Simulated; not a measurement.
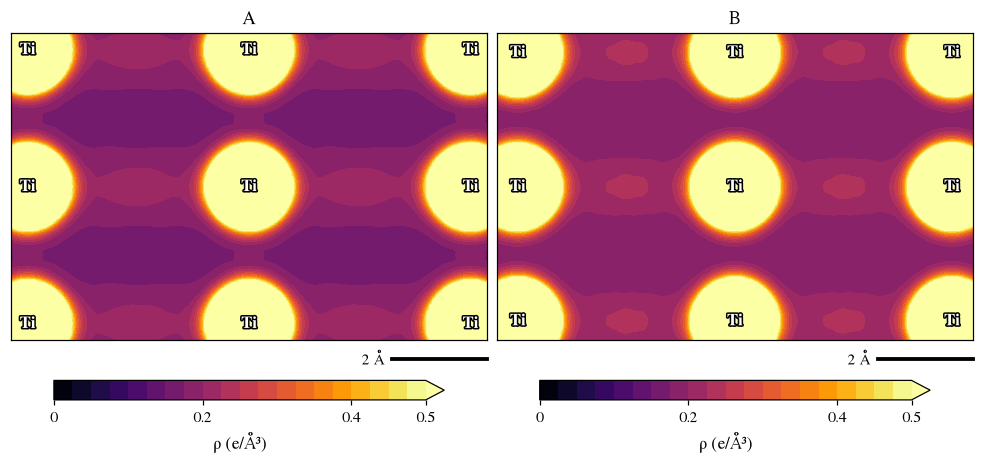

Ti. The valence electron density of two cells that differ in size, on the (100) plane of each (indices in the axes of the calculation cell), at one length scale and on one colour scale; one has 17.0 and the other 18.1 Å³ an atom.

Space group P6/mmm; a cell that goes back to a database of computed crystals (as listed there, or changed since), not necessarily the ambient phase; computed without spin polarisation.

Method: DFT r2SCAN, scalar-relativistic, plane waves, PAW.

Core electrons are frozen (PAW), and the valence fields are smoothed inside the atomic spheres.

The larger cell:

```xyz
3
Lattice="4.6594 0.0000 0.0000 -2.3297 4.0351 0.0000 0.0000 0.0000 2.8811" Properties=species:S:1:pos:R:3 pbc="T T T"
Ti    0.0000    0.0000    0.0000
Ti    0.0000    2.6901    1.4405
Ti    2.3297    1.3450    1.4405
```

The smaller cell: a = 4.568 Å, b = 4.568 Å, c = 2.825 Å, α = 90.00°, β = 90.00°, γ = 120.00°.

**Which panel shows the smaller cell, and what does the compression change?**

Panel B is the smaller cell, by 6 % in volume. From the larger cell to the smaller, one Ti–Ti contact goes from 2.88 to 2.82 Å, and the density at its midpoint from 0.18 to 0.19 e/Å³; the pressure goes from −6 to 0.0 GPa.

Wall-clock times with 3 atoms in the input: r2SCAN cell relaxation, 38 s on one thread of Intel Xeon 6975P-C (Granite Rapids); r2SCAN single point, 67 s on one thread of Intel Xeon at 2.5 GHz (Skylake/Cascade Lake). The times give a sense of scale, and aren't a controlled comparison. The hosts were shared, and the program was a development build.
